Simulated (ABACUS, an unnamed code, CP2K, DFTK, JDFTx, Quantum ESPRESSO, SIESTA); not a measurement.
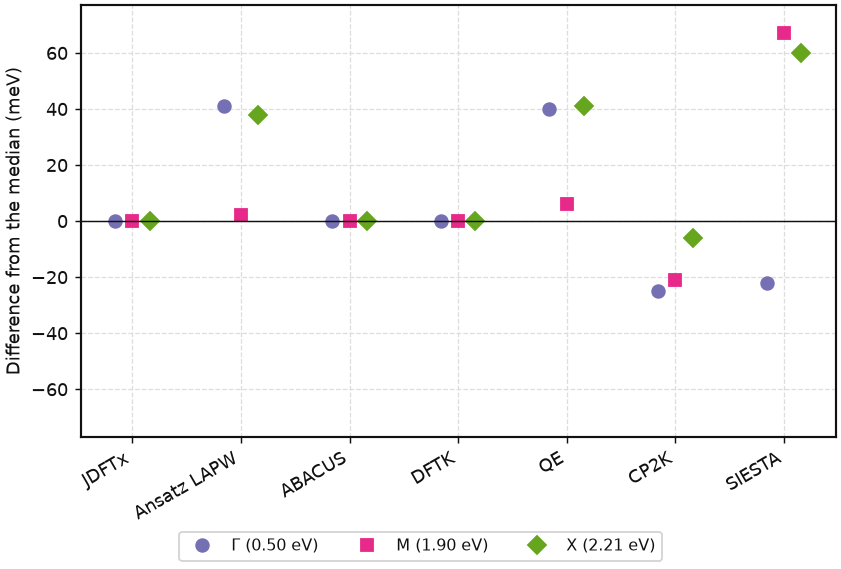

Lowest conduction level at each named k point, counted from the valence-band top at Γ, for Cu$_{2}$O, space group Pn-3m (No. 224), 6 atoms in the cell; cubic a = 4.260 Å. Seven programs ran PBE (no spin polarisation, no spin-orbit coupling) on the same cell and 6×6×6 k mesh. The plot shows each result less the median of the plane-wave and all-electron runs, which the legend gives.

Q: How well do the programs agree?

A: The plane-wave and all-electron programs (Quantum ESPRESSO, ABACUS, unnamed-code LAPW, JDFTx and DFTK) agree within 42 meV at these points; their potentials differ as well, also in the shells treated as valence. CP2K departs by up to −25 meV (at Γ) and SIESTA departs by up to +67 meV (at M). At a point that isn't plotted the departure is larger: +103 meV for SIESTA at R.

| program | kind | valence electrons | Γ (eV) | M (eV) | X (eV) |
| --- | --- | --- | --- | --- | --- |
| JDFTx | plane waves | 88 | 0.497 | 1.896 | 2.212 |
| unnamed-code LAPW | all-electron | – | 0.538 | 1.898 | 2.250 |
| ABACUS | plane waves | 88 | 0.497 | 1.896 | 2.212 |
| DFTK | plane waves | 88 | 0.497 | 1.896 | 2.212 |
| Quantum ESPRESSO | plane waves | 56 | 0.537 | 1.902 | 2.253 |
| CP2K | local basis | 56 | 0.472 | 1.875 | 2.206 |
| SIESTA | local basis | 88 | 0.475 | 1.963 | 2.272 |

Settings. PseudoDojo-SR-PBE-0.5-standard, 1252 eV cutoff, Fermi-Dirac smearing of 0.05 eV (JDFTx). all-electron LAPW, Fermi-Dirac smearing of 0.05 eV (unnamed code). PseudoDojo NC SR 0.4.1 PBE standard, 1252 eV cutoff, Fermi-Dirac smearing of 0.05 eV (ABACUS). dojo.nc.sr.pbe.v0_4_1.standard.upf (PBE), 1252 eV cutoff, Fermi-Dirac smearing of 0.05 eV (DFTK). SSSP 1.3 efficiency PBE, 748 eV cutoff, Fermi-Dirac smearing of 0.05 eV (Quantum ESPRESSO 7.5). POTENTIAL_UZH Cu GTH-PBE-q11, O GTH-PBE-q6; TZVP-MOLOPT-PBE-GTH basis, Gaussian smearing of 0.011 eV (CP2K 2026.2). PseudoDojo 0.4 standard (PBE files), Fermi-Dirac smearing of 0.05 eV (SIESTA 5.4.2).

LDA, GGA and most meta-GGA functionals understate gaps. CP2K and SIESTA: the basis of atomic orbitals isn't converged, which shifts gaps and empty levels.

Wall times with 6 atoms in the input: PBE single point in the unnamed code, 9.7 s on 4 threads. The hosts were shared with other jobs. The unnamed code was a development build.
